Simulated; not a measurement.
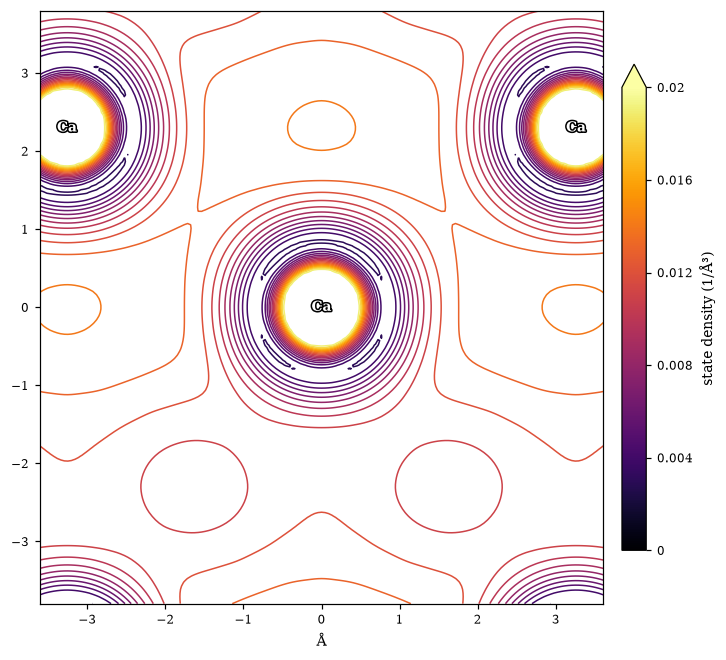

Figure. Ca. Density of the Kohn–Sham states from −2.7 to −1.3 eV about the Fermi level (the middle third of the occupied valence band), scaled to one electron a cell: a map on the (110) plane of the conventional cell.

Space group P6_3/mmc. This isn't the usual form at ambient conditions.

The calculation used DFT PBE, scalar-relativistic, plane waves, PAW.

The plotted fields are those of the smooth pseudo-waves, so they aren't physical inside the PAW spheres.

### Which atoms and orbitals make up these states?

Projected on a minimal set of atomic orbitals (Löwdin), they are Ca 4s (over 95 %).

Run times: of two timed runs behind this (inputs of 2 atoms), the shorter needed 7.3 s of wall time and the longer 14 s, on one thread of Arm Neoverse V1. The hosts were shared, so the times are rough. The program was a development build.
